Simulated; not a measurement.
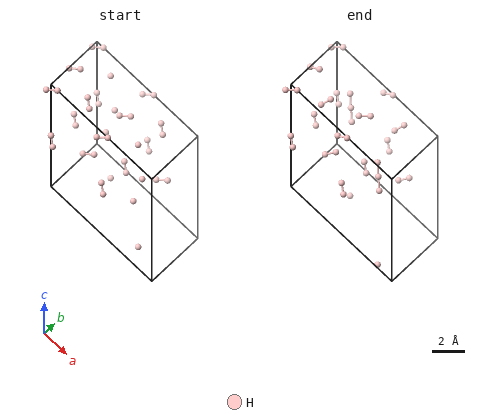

The structure of a defect cell of composition H (started half-way along a vacancy jump, in the symmetry of that start) before (left) and after (right) a relaxation, at one scale.

A ball-and-stick model of the conventional cell (2 times the calculation's cell) (origin shifted), seen slightly off an axis. Lengths and directions refer to the drawn axes.

Level of theory: DFT PBE, scalar-relativistic, plane waves, PAW.

Input file:
```yaml
crystal:
  lattice:
    - [0.0, 5.11570268, 4.422889949]
    - [0.0, -5.11570268, 4.422889949]
    - [5.442955693, 0.0, -4.422889949]
  atoms:
    - { symbol: H, position: [0.5561111631, 0.0081795843, 0.5] }
    - { symbol: H, position: [0.5561111631, 0.5081795842, 0.0] }
    - { symbol: H, position: [0.0561111631, 0.0081795842, 0.0] }
    - { symbol: H, position: [0.4918204158, 0.443888837, 0.5] }
    - { symbol: H, position: [0.9918204158, 0.943888837, 0.5] }
    - { symbol: H, position: [0.9918204158, 0.443888837, 0.0] }
    - { symbol: H, position: [0.4918204158, 0.943888837, 0.0] }
    - { symbol: H, position: [0.2821453736, 0.5321453736, 0.5] }
    - { symbol: H, position: [0.0081795842, 0.056111163, 0.5] }
    - { symbol: H, position: [0.0081795842, 0.556111163, 0.0] }
    - { symbol: H, position: [0.5081795842, 0.056111163, 0.0] }
    - { symbol: H, position: [0.943888837, 0.4918204158, 0.5] }
    - { symbol: H, position: [0.4438888369, 0.9918204158, 0.5] }
    - { symbol: H, position: [0.4438888369, 0.4918204158, 0.0] }
    - { symbol: H, position: [0.943888837, 0.9918204158, 0.0] }
basis:
  ecutwfc: 420
kpoints:
  mp_grid: { grid: [4, 4, 4] }
hamiltonian:
  xc: pbe
scf:
  occupations: { method: gaussian, width: 0.05 }
output:
  forces: true
  stress: true
  eigenvalues: true
  write_density: true
  write_potential: true
  elf: true
  volumetric_format: npy
relax:
  adjacent_minimum: "off"
  f_tol: 0.02
  max_steps: 60
  escape_saddle: false
```

Run as
```bash
dft run input.yaml --threads 4 --pin off --max-ram 9216MiB --backend cpu --events-out ev --progress --plain --runs-dir out
```

**Summarise the run.**

H12 moves most: 1.17 Å along −c. The lattice vectors keep their values. Near-neighbour distances that change, for instance: H8–H12 2.264 → 0.934 Å, H4–H8 1.616 → 0.933 Å. The energy falls by 3.375 eV per cell of the calculation in 40 accepted moves (45 points after the start). Largest force component: 2.9 eV/Å at the start, 0.014 eV/Å at the end. The line search rejected the trial steps at points 3, 14, 23 of the run, counted from 0. 2 steps only repeated the SCF at the same geometry. The forces were under the threshold at step 21 (counted from 0), but the run went on from there. The run took 77 s on 4 threads of AMD EPYC 9R45 96-Core Processor (Zen 5), on a shared host, peak memory 0.57 GiB.

Limits of the set-up: the periodic images lie only 6.8 Å apart, so the values are limited by the cell's size.
